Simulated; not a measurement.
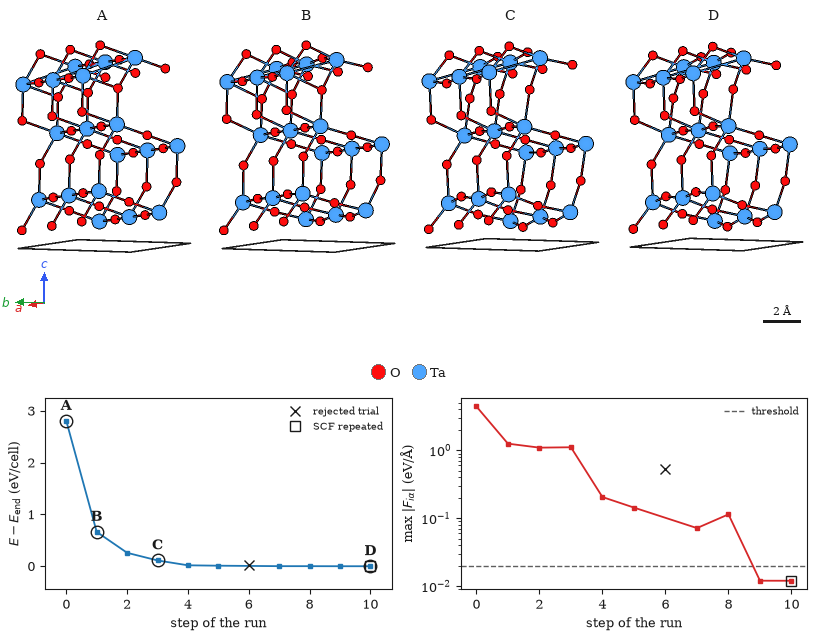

Frames of a relaxation of a slab of composition Ta2O5 (cut from the P2/m phase), marked on the history of the run. A ball-and-stick model of the 2 × 1 repeat of the cell, outlined in the plane, without the vacuum (origin shifted), seen from a free direction.

The slab is the (1 0 -1) face of Ta2O5.

Method: DFT PBEsol, scalar-relativistic, plane waves, PAW.

Input
```yaml
crystal:
  lattice:
    - [3.8598245639, 0.0, 0.0]
    - [0.0, 6.7837476374, 0.0]
    - [0.0, 0.0, 24.6827218155]
  atoms:
    - { symbol: O, position: [0.0, 0.7601125465, 0.3038562787] }
    - { symbol: O, position: [0.5, 0.0639295283, 0.3287146353] }
    - { symbol: Ta, position: [0.0, 0.0704038345, 0.3291224894] }
    - { symbol: O, position: [0.0, 0.339101293, 0.3508647738] }
    - { symbol: Ta, position: [0.0, 0.6077987516, 0.3726070582] }
    - { symbol: O, position: [0.5, 0.6142730577, 0.3730149123] }
    - { symbol: O, position: [0.0, 0.9180900395, 0.3978732689] }
    - { symbol: O, position: [0.0, 0.5992138396, 0.4529915049] }
    - { symbol: O, position: [0.5, 0.9030308214, 0.4778498615] }
    - { symbol: Ta, position: [0.0, 0.9095051275, 0.4782577156] }
    - { symbol: O, position: [0.0, 0.1782025861, 0.5] }
    - { symbol: Ta, position: [0.0, 0.4469000446, 0.5217422844] }
    - { symbol: O, position: [0.5, 0.4533743508, 0.5221501385] }
    - { symbol: O, position: [0.0, 0.7571913326, 0.5470084951] }
    - { symbol: O, position: [0.0, 0.4383151326, 0.6021267311] }
    - { symbol: O, position: [0.5, 0.7421321144, 0.6269850877] }
    - { symbol: Ta, position: [0.0, 0.7486064205, 0.6273929418] }
    - { symbol: O, position: [0.0, 0.0173038791, 0.6491352262] }
    - { symbol: Ta, position: [0.0, 0.2860013377, 0.6708775106] }
    - { symbol: O, position: [0.5, 0.2924756438, 0.6712853647] }
    - { symbol: O, position: [0.0, 0.5962926256, 0.6961437213] }
basis:
  ecutwfc: 420
kpoints:
  mp_grid: { grid: [7, 4, 1] }
hamiltonian:
  xc: pbesol
scf:
  occupations: { method: gaussian, width: 0.05 }
output:
  forces: true
  eigenvalues: true
  write_density: true
  write_potential: true
  elf: true
  volumetric_format: npy
relax:
  adjacent_minimum: "off"
  f_tol: 0.02
  max_steps: 60
efield:
  axis: 3
  dipole_correction: true
  ramp_width: 0.04
```

Run as
```bash
dft run input.yaml --threads 4 --pin off --max-ram 9216MiB --backend cpu --events-out ev --progress --plain --runs-dir out
```

Q: Describe the path.

A: The largest moves, 0.39 Å, are those of O2 and O20. O20 goes along the normal (+c). By element the largest moves are O 0.39 Å, Ta 0.21 Å. The cell doesn't change. Among the contacts that change: O15–Ta17 2.195 → 2.550 Å, O1–Ta3 2.195 → 1.955 Å, Ta12–Ta17 3.315 → 3.541 Å, O15–Ta19 1.987 → 1.828 Å. Bond angles that change, for instance: Ta19–O20–Ta19 177.3° → 153.2°, O20–Ta19–O20 177.3° → 153.2°, Ta12–O15–Ta19 150.3° → 167.9°. After 8 accepted moves (10 points after the start) the energy has fallen by 2.805 eV per cell of the calculation. Largest force component: 4.4 eV/Å at the start, 0.012 eV/Å at the end. The line search rejected the trial step at point 6 of the run, counted from 0. 1 step only repeated the SCF at the same geometry. The run took 9 min on 4 threads of Intel(R) Xeon(R) Processor @ 2.50GHz (Skylake/Cascade Lake), on a shared host, peak memory 1.9 GiB. From step 0 to 1: Ta atoms move most (0.20 Å), energy −2.142 eV per cell of the calculation. From step 1 to 3: O atoms move most (0.32 Å), energy −0.551 eV per cell of the calculation. From step 3 to 10: Ta atoms move most (0.05 Å), energy −0.112 eV per cell of the calculation.

| step | E − E(0), meV/atom | largest force component, eV/Å | note |
| --- | --- | --- | --- |
| 0 | 0.00 | 4.4318 |  |
| 1 | -101.99 | 1.2571 |  |
| 2 | -121.21 | 1.0981 |  |
| 3 | -128.22 | 1.1121 |  |
| 4 | -132.70 | 0.2060 |  |
| 5 | -133.05 | 0.1441 |  |
| 6 | -132.36 | 0.5302 | rejected |
| 7 | -133.49 | 0.0719 |  |
| 8 | -133.49 | 0.1146 |  |
| 9 | -133.55 | 0.0121 |  |
| 10 | -133.55 | 0.0121 | same geometry, SCF repeated |
